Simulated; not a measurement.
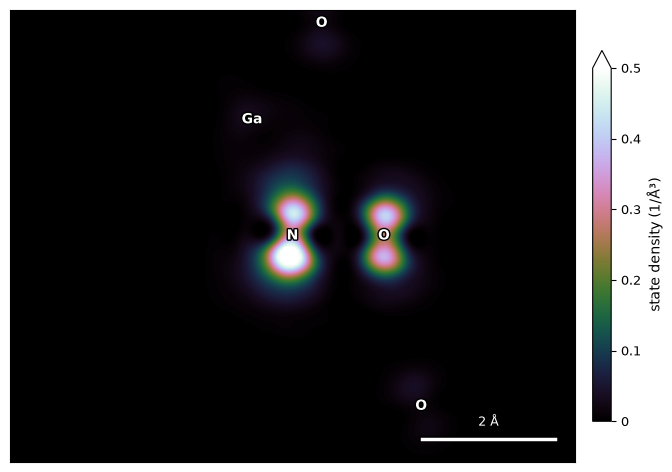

Interstitial N in Ga2O3 (40-site supercell, relaxed). Density of the Kohn–Sham states between −1.08 and −0.47 eV from the Fermi level (set midway between the highest filled and lowest empty level), scaled to one electron: a map on a plane through the defect site (centre) and two of its neighbours; periodic copies of the defect may show near the edges.

Host space group C2/m; k mesh 2×2×1, Gaussian smearing of 0.05 eV; spin-polarised. The N atom has relaxed 0.9 Å away from where it was put; distances are from its end position. Periodic copies of the defect are only 6.1 Å apart, so its states may overlap. The defect started at one place with small seeded moments; other sites and spin states weren't tried.

Computed with DFT PBE, scalar-relativistic, plane waves, PAW.

In a PAW calculation such maps are meaningful between the atoms, not at the nuclei.

Is this a localised defect state, and where does it sit?

Answer. The summed density of these states is localised: about 90 % of it stands above the even share that like atoms far from the site hold, and about 60 % lies on the two atoms within 1.6 Å of the site, out of 41. The largest shares are on the N atom at the site (45 %), one O atom 1.4 Å from the site (20 %) and one O atom 2.5 Å from the site (10 %).
Shares are sums over atomic cells sized by the Bader volumes.
Projected on a minimal set of atomic orbitals, a measure other than the cells, its character is N 2p (50 %) and O 2p (45 %).
The window holds 2.5 one-electron states a cell.
The perfect supercell's gap on this k mesh is 2.4 eV (semilocal functionals narrow gaps, and a coarse mesh can miss the band edges).

Timing: 4 timed runs behind this (inputs of 40 to 41 atoms) took 6.2 s to 3.7 min of wall time each, on 4 threads of Arm Neoverse V2. Launch command: `dft run input.yaml --threads 4 --pin off --max-ram 10240MiB --backend cpu --events-out ev --progress --plain --runs-dir out`. The hosts were shared with other jobs. The program was a development build.
